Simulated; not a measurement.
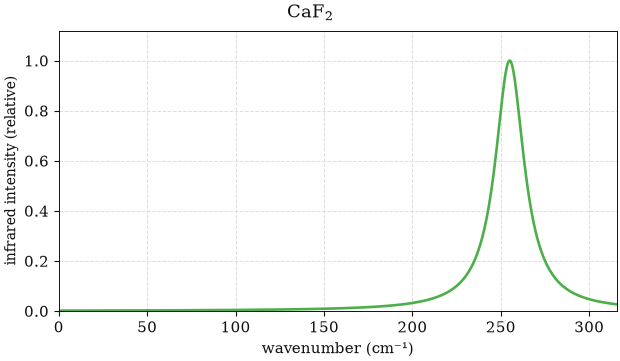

Computed with an electronic-structure code: infrared-active and silent optical phonons at the zone centre of an insulator with atoms at rest in the given cell, intensity summed over the level, zero macroscopic field, imaginary frequencies are negative; PAW. Level: LDA, no spin polarisation.

```tsv
setting	value
wave cutoff	420 eV
k mesh	8×8×8
occupations	fixed
pressure	-3 GPa
```

Structure:
```yaml
crystal:
  lattice:
    - [0.00000, 2.69120, 2.69120]
    - [2.69120, 0.00000, 2.69120]
    - [2.69120, 2.69120, 0.00000]
  atoms:
    - { symbol: Ca, position: [0.00000, 0.00000, 0.00000] }
    - { symbol: F, position: [0.25000, 0.25000, 0.25000] }
    - { symbol: F, position: [0.75000, 0.75000, 0.75000] }
```

Caption: Infrared spectrum of the zone-centre phonons for CaF₂, space group Fm-3m (No. 225). Lines are broadened by Lorentzians of 20 cm⁻¹ full width; the spectrum is scaled to its strongest line. These are zero-field (TO) frequencies; inactive modes don't show.

The strongest infrared line is at 255.0 cm⁻¹, the only infrared-active level.

Run time: the LDA phonon run behind this took 53 s of wall time on one thread of Intel Xeon at 2.5 GHz (Skylake/Cascade Lake), with a peak memory of 0.53 GiB. The command was `dft run input.yaml --threads 1 --pin off --max-ram 3072MiB --backend cpu --events-out ev --progress --plain --runs-dir out`. The host was shared, and the program was a development build.
